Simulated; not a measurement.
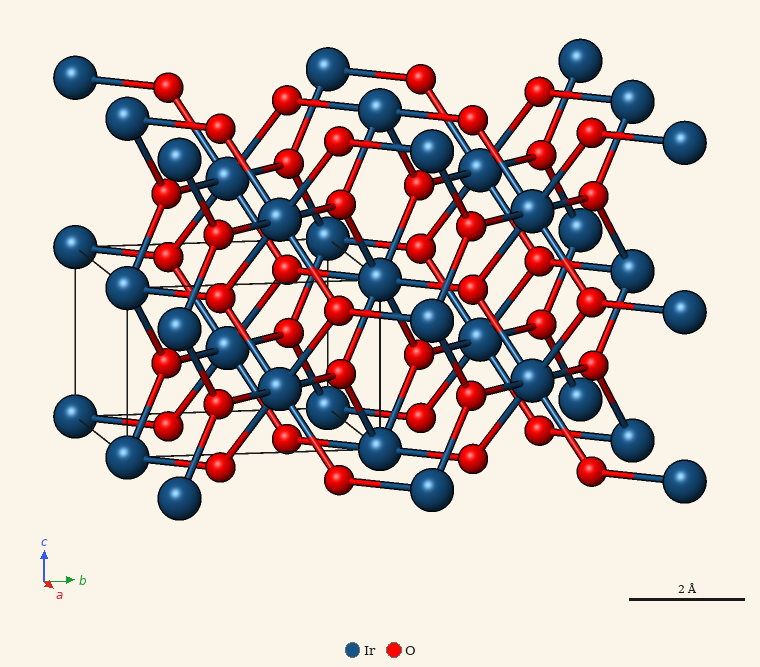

**Figure 1.** The starting structure (ball-and-stick view of the cell of the calculation, repeated 2 × 2 × 2, seen slightly off an axis). An atom can appear more than once, as a periodic image.

IrO2: geometry relaxation (part 1 of 2)

- system: IrO2 (P4₂/mnm, 6 atoms in the cell)
- method: DFT r2SCAN, scalar-relativistic, plane waves, PAW, no spin polarisation

The structure was made by swapping elements on the sites of another compound; it need not be a known phase. It belongs to a series of runs on one base structure; here: Hf -> Ir on all its sites, cell and atoms relaxed.

### Log
```
Engine: dft, aarch64-unknown-linux-gnu
Pseudopotentials: kind: paw
Pseudopotential: Ir, paw, valence charge 17, recommended cutoff 500 eV (meta_gga), Ir.paw
Pseudopotential: O, paw, valence charge 6, recommended cutoff 500 eV (meta_gga), O.paw
Functional definition: r2SCAN
  parameter k0 = 0.174
  parameter k1 = 0.065
  parameter a1 = 4.9479
  exchange = r2scan_x(k0 = k0, k1 = k1, a1 = a1)
  correlation = r2scan_c
Crystal: 6 atoms, lattice volume = 60.271 Å³
Basis set: ecut = 500 eV, 1535 PW (Γ), exchange–correlation on 144×144×96 points (64 copies of the dense FFT grid, shifted against one another)
Bands: 35, of which v1, the nominal top of the filled ones, is band 29 counted from 1 (28 counted from 0)
Symmetry: 16 space group operations
Space group: P42/mnm (ITA 136), of the structure as read, at distance tolerance 3.9e-5 Å
k-points: 24 of 96
Non-local potential: Ir, projectors of the file, l = 0: 3, l = 1: 2, l = 2: 2, l = 3: 1
Non-local potential: O, projectors of the file, l = 0: 2, l = 1: 2, l = 2: 1
PAW form: soft (Blöchl's): semilocal exchange-correlation on the pseudo side does not see the compensation charge
PAW frozen core: Ir, regenerated for the run's functional (the file was generated under x = pbe(κ = 0.804, μ = 0.2195149727645171), c = pbe(β = 0.06672455060314922))
PAW frozen core: O, regenerated for the run's functional (the file was generated under x = pbe(κ = 0.804, μ = 0.2195149727645171), c = pbe(β = 0.06672455060314922))
PAW one-centre angular grid: Ir, 590 points (default); XC on 160 Gauss nodes
PAW one-centre angular grid: O, 302 points (default); XC on 160 Gauss nodes
Initial density: superposition of atomic densities (neutral atoms: chi_scale 0, normalization atom), corrected by the library's trained network
Initial wavefunctions: pseudopotential atomic-orbital guess
Functional: x = r2scan, c = r2scan; τ floored in thin density (d = 2e-4 eV/Å³)
SCF iter   1: F=—  HF=-26166.423239 eV  |F-HF|=—  |Δ(HF+E_count)|=         —  Δρ=1.09e-2  dr2=2.26e-2  dr2_τ=6.35e-1  ethr=1.77e-3  ⟨swp⟩=5.5  Hψ=3233  notcnv=0  defer=3
preconditioner: auto → LDOS  [metal: Δε(μ)=0.053 eV  Ē_g=12.529 eV  σ=0.100 eV  W_gap=0.28  n_scr=18 (ndim 8)  ℏωp=31.0 eV  f_vac=0.028  D(μ)=2.85/eV (n_scr^D=30)  β→1.0]
SCF iter   2: F=—  HF=-26166.649053 eV  |F-HF|=—  |Δ(HF+E_count)|=   2.26e-1  Δρ=3.66e-3  dr2=3.70e-3  dr2_τ=1.52e-3  ethr=3.90e-5  ⟨swp⟩=2.0  Hψ=1845  notcnv=0  defer=27
SCF iter   3: F=—  HF=-26166.649186 eV  |F-HF|=—  |Δ(HF+E_count)|=   1.33e-4  Δρ=1.09e-3  dr2=2.95e-4  dr2_τ=2.04e-4  ethr=6.39e-6  ⟨swp⟩=2.0  Hψ=1303  notcnv=0  defer=27
SCF iter   4: F=—  HF=-26166.649130 eV  |F-HF|=—  |Δ(HF+E_count)|=   5.56e-5  Δρ=1.54e-4  dr2=8.59e-6  dr2_τ=6.58e-7  ethr=5.09e-7  ⟨swp⟩=2.0  Hψ=1310  notcnv=0  defer=27
SCF iter   5: F=—  HF=-26166.649133 eV  |F-HF|=—  |Δ(HF+E_count)|=   2.64e-6  Δρ=6.86e-5  dr2=2.89e-6  dr2_τ=1.88e-7  ethr=1.48e-8  ⟨swp⟩=2.1  Hψ=1455  notcnv=0  defer=27
SCF iter   6: F=—  HF=-26166.649132 eV  |F-HF|=—  |Δ(HF+E_count)|=   5.27e-7  Δρ=3.01e-5  dr2=4.77e-7  dr2_τ=2.29e-8  ethr=4.98e-9  ⟨swp⟩=2.2  Hψ=1089  notcnv=0  defer=27
SCF iter   7: F=-26166.649132 eV  HF=-26166.649132 eV  |F-HF|=2.80e-10  |Δ(HF+E_count)|=   1.08e-7  Δρ=2.91e-6  dr2=3.41e-9  dr2_τ=5.82e-10  ethr=1.72e-10  ⟨swp⟩=10.0  Hψ=3424  notcnv=0
SCF 1 converged in 7 iterations: F = -26166.649132 eV  dr2 = 3.41e-9
  greatest PAW one-centre occupation: 1.000 electrons in one spin orbital (limit 2), on the Ir atom at site 1 (counted from 0), in its partial waves of l = 0
relax step   1: F+E_penalty+E_count = -26166.64913216 eV  Δ(F+E_penalty+E_count) = +0.000e0 eV  max|allowed force component| = 3.108e-1 eV/Å  Δτ_max = 0.0000 Å  P = +23.293 GPa  Ω = 60.271 Å³  (7 SCF iters, dr2 threshold 1.00e-7 eV, accepted)
Crystal: 6 atoms, lattice volume = 63.381 Å³
Basis set: ecut = 500 eV, 1607 PW (Γ), exchange–correlation on 144×144×96 points (64 copies of the dense FFT grid, shifted against one another)
Initial density: handed on by an earlier stage of this run
Initial wavefunctions: those handed on with the density
iter 1 solved again at ethr=1.09e-4 eV; its pass at ethr=3.10e-3 eV (dr2=6.31e-2 eV) is discarded
SCF iter   1: F=—  HF=-26166.817373 eV  |F-HF|=—  |Δ(HF+E_count)|=         —  Δρ=1.37e-2  dr2=6.80e-2  dr2_τ=5.25e-1  ethr=1.09e-4  ⟨swp⟩=1.8  Hψ=3835  notcnv=0
preconditioner: auto → LDOS  [metal: Δε(μ)=0.058 eV  Ē_g=11.860 eV  σ=0.100 eV  W_gap=0.30  n_scr=18 (ndim 8)  ℏωp=30.2 eV  f_vac=0.041  D(μ)=3.45/eV (n_scr^D=38)  β→1.0]
SCF iter   2: F=—  HF=-26167.072340 eV  |F-HF|=—  |Δ(HF+E_count)|=   2.55e-1  Δρ=6.87e-3  dr2=2.01e-2  dr2_τ=3.00e-3  ethr=1.09e-4  ⟨swp⟩=2.0  Hψ=1632  notcnv=0
SCF iter   3: F=—  HF=-26167.066312 eV  |F-HF|=—  |Δ(HF+E_count)|=   6.03e-3  Δρ=1.57e-3  dr2=9.44e-4  dr2_τ=1.35e-4  ethr=3.46e-5  ⟨swp⟩=2.1  Hψ=1438  notcnv=0
SCF iter   4: F=—  HF=-26167.066355 eV  |F-HF|=—  |Δ(HF+E_count)|=   4.29e-5  Δρ=6.47e-4  dr2=1.73e-4  dr2_τ=9.52e-6  ethr=1.63e-6  ⟨swp⟩=2.5  Hψ=1468  notcnv=0
SCF iter   5: F=—  HF=-26167.066345 eV  |F-HF|=—  |Δ(HF+E_count)|=   1.01e-5  Δρ=3.18e-4  dr2=4.34e-5  dr2_τ=3.36e-6  ethr=2.98e-7  ⟨swp⟩=1.3  Hψ=984  notcnv=0
SCF iter   6: F=—  HF=-26167.066338 eV  |F-HF|=—  |Δ(HF+E_count)|=   7.12e-6  Δρ=7.11e-5  dr2=2.41e-6  dr2_τ=2.95e-7  ethr=7.48e-8  ⟨swp⟩=2.0  Hψ=1153  notcnv=0
SCF iter   7: F=-26167.066337 eV  HF=-26167.066337 eV  |F-HF|=4.28e-8  |Δ(HF+E_count)|=   5.79e-7  Δρ=1.64e-5  dr2=1.22e-7  dr2_τ=1.35e-8  ethr=1.03e-9  ⟨swp⟩=5.9  Hψ=3444  notcnv=0
SCF 2 converged in 7 iterations: F = -26167.066337 eV  dr2 = 1.22e-7
relax step   2: F+E_penalty+E_count = -26167.06633716 eV  Δ(F+E_penalty+E_count) = -4.172e-1 eV  max|allowed force component| = 4.801e-2 eV/Å  Δτ_max = 0.0199 Å  P = +2.038 GPa  Ω = 63.381 Å³  energy of the carried Pulay correction = -2.883e-3 eV  (7 SCF iters, dr2 threshold 6.00e-7 eV, accepted)
Crystal: 6 atoms, lattice volume = 63.613 Å³
Basis set: ecut = 500 eV, 1583 PW (Γ), exchange–correlation on 144×144×96 points (64 copies of the dense FFT grid, shifted against one another)
iter 1 solved again at ethr=3.41e-6 eV; its pass at ethr=3.10e-3 eV (dr2=1.98e-3 eV) is discarded
SCF iter   1: F=—  HF=-26167.070155 eV  |F-HF|=—  |Δ(HF+E_count)|=         —  Δρ=2.61e-3  dr2=1.92e-3  dr2_τ=1.30e-2  ethr=3.41e-6  ⟨swp⟩=2.2  Hψ=4141  notcnv=0
preconditioner: auto → LDOS  [metal: Δε(μ)=0.056 eV  Ē_g=11.801 eV  σ=0.100 eV  W_gap=0.30  n_scr=18 (ndim 8)  ℏωp=30.2 eV  f_vac=0.028  D(μ)=3.59/eV (n_scr^D=38)  β→1.0]
SCF iter   2: F=—  HF=-26167.074523 eV  |F-HF|=—  |Δ(HF+E_count)|=   4.37e-3  Δρ=1.31e-3  dr2=7.46e-4  dr2_τ=1.10e-4  ethr=3.30e-6  ⟨swp⟩=2.0  Hψ=1490  notcnv=0
SCF iter   3: F=—  HF=-26167.074269 eV  |F-HF|=—  |Δ(HF+E_count)|=   2.54e-4  Δρ=2.21e-4  dr2=1.07e-5  dr2_τ=2.70e-6  ethr=1.29e-6  ⟨swp⟩=2.2  Hψ=1458  notcnv=0
SCF iter   4: F=—  HF=-26167.074267 eV  |F-HF|=—  |Δ(HF+E_count)|=   1.78e-6  Δρ=6.07e-5  dr2=1.37e-6  dr2_τ=1.07e-7  ethr=1.85e-8  ⟨swp⟩=2.1  Hψ=1288  notcnv=0
SCF iter   5: F=-26167.074267 eV  HF=-26167.074267 eV  |F-HF|=3.18e-7  |Δ(HF+E_count)|=   7.25e-8  Δρ=3.16e-5  dr2=4.35e-7  dr2_τ=2.20e-8  ethr=1.03e-9  ⟨swp⟩=5.0  Hψ=3283  notcnv=0
SCF 3 converged in 5 iterations: F = -26167.074267 eV  dr2 = 4.35e-7
  greatest PAW one-centre occupation: 1.000 electrons in one spin orbital (limit 2), on the Ir atom at site 0 (counted from 0), in its partial waves of l = 0
relax step   3: F+E_penalty+E_count = -26167.07426701 eV  Δ(F+E_penalty+E_count) = -7.930e-3 eV  max|allowed force component| = 3.693e-2 eV/Å  Δτ_max = 0.0048 Å  P = +0.246 GPa  Ω = 63.613 Å³  energy of the carried Pulay correction = -3.093e-3 eV  (5 SCF iters, dr2 threshold 6.00e-7 eV, accepted)
Crystal: 6 atoms, lattice volume = 63.656 Å³
iter 1 solved again at ethr=1.88e-8 eV; its pass at ethr=3.10e-3 eV (dr2=1.09e-5 eV) is discarded
SCF iter   1: F=—  HF=-26167.074347 eV  |F-HF|=—  |Δ(HF+E_count)|=         —  Δρ=1.88e-4  dr2=9.67e-6  dr2_τ=2.04e-4  ethr=1.88e-8  ⟨swp⟩=2.0  Hψ=3489  notcnv=0
preconditioner: auto → LDOS  [metal: Δε(μ)=0.064 eV  Ē_g=11.794 eV  σ=0.100 eV  W_gap=0.34  n_scr=18 (ndim 8)  ℏωp=30.2 eV  f_vac=0.028  D(μ)=3.63/eV (n_scr^D=38)  β→1.0]
SCF iter   2: F=—  HF=-26167.074400 eV  |F-HF|=—  |Δ(HF+E_count)|=   5.33e-5  Δρ=5.79e-5  dr2=1.07e-6  dr2_τ=2.32e-7  ethr=1.67e-8  ⟨swp⟩=2.0  Hψ=1462  notcnv=0
SCF iter   3: F=-26167.074400 eV  HF=-26167.074400 eV  |F-HF|=1.62e-7  |Δ(HF+E_count)|=   1.16e-7  Δρ=2.19e-5  dr2=2.36e-7  dr2_τ=1.23e-8  ethr=1.03e-9  ⟨swp⟩=5.1  Hψ=3198  notcnv=0
SCF 4 converged in 3 iterations: F = -26167.074400 eV  dr2 = 2.36e-7
relax step   4: F+E_penalty+E_count = -26167.07439984 eV  Δ(F+E_penalty+E_count) = -1.328e-4 eV  max|allowed force component| = 1.286e-2 eV/Å  Δτ_max = 0.0009 Å  P = +0.015 GPa  Ω = 63.656 Å³  energy of the carried Pulay correction = -3.132e-3 eV  (3 SCF iters, dr2 threshold 6.00e-7 eV, accepted)
Initial wavefunctions: pseudopotential atomic-orbital guess (no wavefunctions were taken with the density)
iter 1 solved again at ethr=4.78e-8 eV; its pass at ethr=3.10e-3 eV (dr2=2.77e-5 eV) is discarded
SCF iter   1: F=—  HF=-26167.077311 eV  |F-HF|=—  |Δ(HF+E_count)|=         —  Δρ=5.06e-4  dr2=7.66e-6  dr2_τ=4.64e-5  ethr=4.78e-8  ⟨swp⟩=4.0  Hψ=5610  notcnv=0
preconditioner: auto → LDOS  [metal: Δε(μ)=0.063 eV  Ē_g=11.794 eV  σ=0.100 eV  W_gap=0.34  n_scr=18 (ndim 8)  ℏωp=30.2 eV  f_vac=0.028  D(μ)=3.63/eV (n_scr^D=38)  β→1.0]
SCF iter   2: F=—  HF=-26167.077617 eV  |F-HF|=—  |Δ(HF+E_count)|=   3.06e-4  Δρ=4.41e-5  dr2=5.59e-7  dr2_τ=1.46e-7  ethr=1.32e-8  ⟨swp⟩=2.0  Hψ=1533  notcnv=0
SCF iter   3: F=—  HF=-26167.077616 eV  |F-HF|=—  |Δ(HF+E_count)|=   8.60e-7  Δρ=1.74e-5  dr2=1.16e-7  dr2_τ=2.15e-8  ethr=9.64e-10  ⟨swp⟩=2.0  Hψ=1536  notcnv=0
SCF iter   4: F=—  HF=-26167.077616 eV  |F-HF|=—  |Δ(HF+E_count)|=   2.86e-8  Δρ=6.25e-6  dr2=1.54e-8  dr2_τ=1.14e-9  ethr=2.00e-10  ⟨swp⟩=2.7  Hψ=1430  notcnv=0
SCF iter   5: F=-26167.077616 eV  HF=-26167.077616 eV  |F-HF|=3.10e-9  |Δ(HF+E_count)|=   1.55e-9  Δρ=2.66e-6  dr2=4.02e-9  dr2_τ=1.85e-10  ethr=1.03e-11  ⟨swp⟩=4.1  Hψ=2777  notcnv=0
SCF 5 converged in 5 iterations: F = -26167.077616 eV  dr2 = 4.02e-9
relax step   5: F+E_penalty+E_count = -26167.07761622 eV  Δ(F+E_penalty+E_count) = -3.216e-3 eV  max|allowed force component| = 1.270e-2 eV/Å  Δτ_max = 0.0000 Å  P = +0.006 GPa  Ω = 63.656 Å³  stress off target by 1.14e-1 GPa  SCF on the basis re-selected at this cell (its energy is not comparable with the rows above)  (5 SCF iters)
```

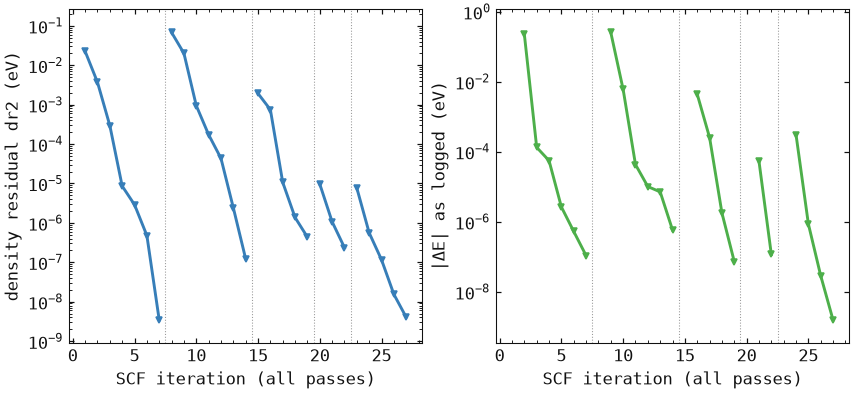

**Figure 2.** Convergence of the self-consistent field: density residual dr2 and size of the energy change against the SCF iteration. The dotted lines part the SCF passes of the relaxation: geometry steps, rejected trials and re-solves on a re-selected basis. The 5 passes take 3 to 7 iterations each, 27 in all.

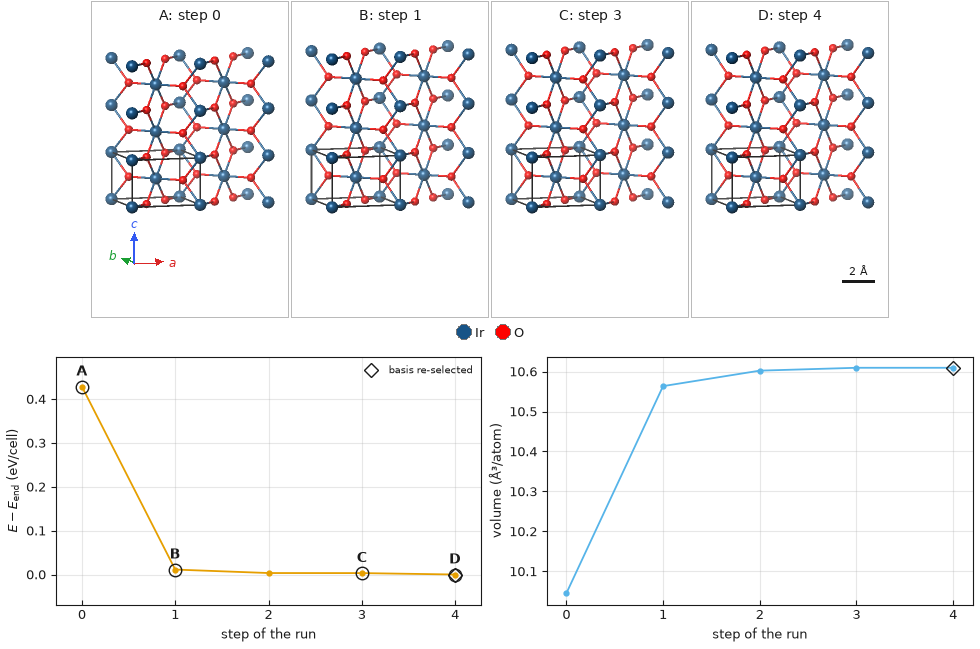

**Figure 3.** Frames of the relaxation (ball-and-stick view of the cell of the calculation, repeated 2 × 1 × 3, seen slightly off an axis) above the curves, on which the letters mark them (the first geometry is step 0 here and step 1 in the log).

Run time: the r2SCAN cell relaxation behind this (6 atoms in its input) took 32 s of wall time on one thread of Arm Neoverse V2, with a peak memory of 0.5 GiB. The command was `dft run input.yaml --threads 1 --pin off --max-ram 2560MiB --backend cpu --events-out ev --progress --plain --runs-dir out`. The host was shared, and the program was a development build.
